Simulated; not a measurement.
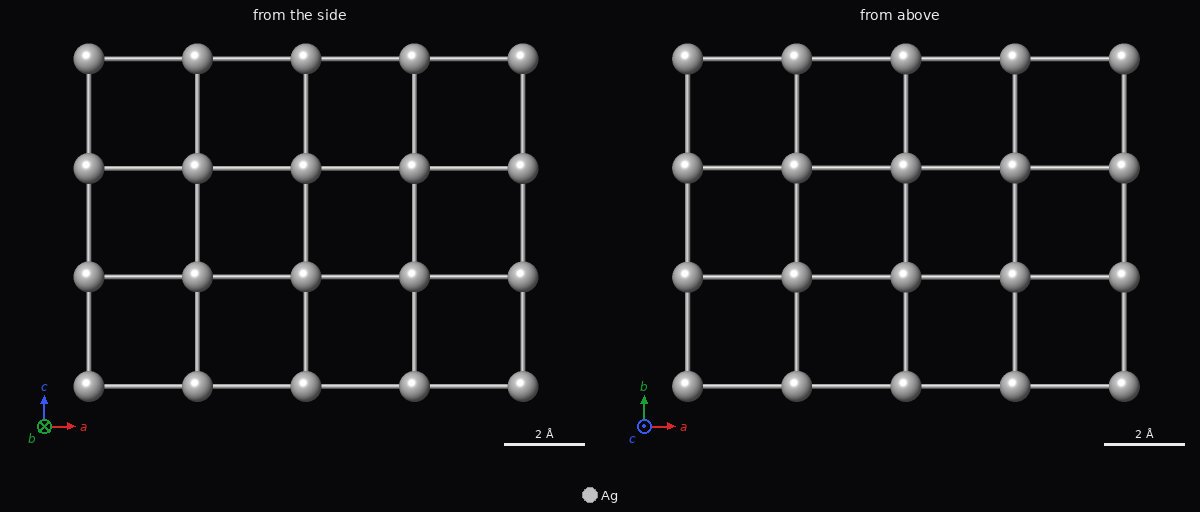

A ball-and-stick picture of a periodic slab, seen from the side and from above. The surface normal points up in side views; the vacuum is left out. 4×3 cells are drawn in the plane, with atoms at the edges repeated.

The cell holds 4 Ag.

Read the thickness off the scale bar.

About 8 Å from the lowest to the highest atom.

What is the order of the atomic planes, starting from the top?

Four planes: Ag / Ag / Ag / Ag.

The structure comes from a structure based on an entry of the Materials Project. It is drawn as it came out of a relaxation with the program, DFT PBE, scalar-relativistic, plane waves, PAW.

Run time: the PBE cell relaxation behind this (4 atoms in its input) took 21 s of wall time on 2 threads of Intel Xeon 6975P-C (Granite Rapids), with a peak memory of 0.63 GiB. The host was shared, and the program was a development build.
